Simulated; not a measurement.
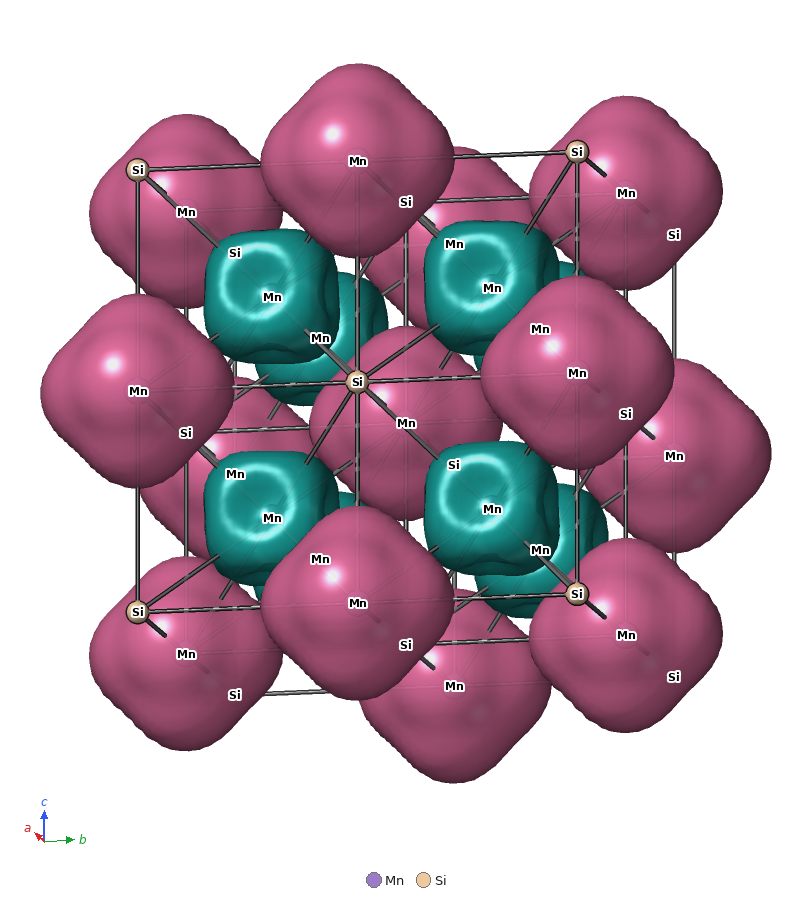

*Mn$_{3}$Si. Isosurfaces of the spin density (up minus down) at +0.05 (teal) and −0.05 e/Å³ (pink), seen at an oblique angle. Sticks mark near contacts.*

Space group Fm-3m; a structure generated by program, which may or may not match a known phase; spin-polarised.

Computed with DFT PBE, scalar-relativistic, plane waves, PAW.

In a PAW calculation such maps are meaningful between the atoms, not at the nuclei.

Question: Where is the spin, and how is it ordered?

Answer: The spin density sits on Mn: +0.7 μB (×8) and −2.4 μB (×4) in one cell of 16 atoms: ferrimagnetic (opposed moments on unlike sites) in this solution. The cell of the calculation (4 atoms) carries 1.0 μB of net spin moment.

The run behind this (4 atoms in its input, 3 SCF iterations) took 2.8 min of wall time on one thread of Intel Xeon at 2.5 GHz (Skylake/Cascade Lake), with a peak memory of 0.59 GiB. The host was shared with other jobs. The program was a development build.
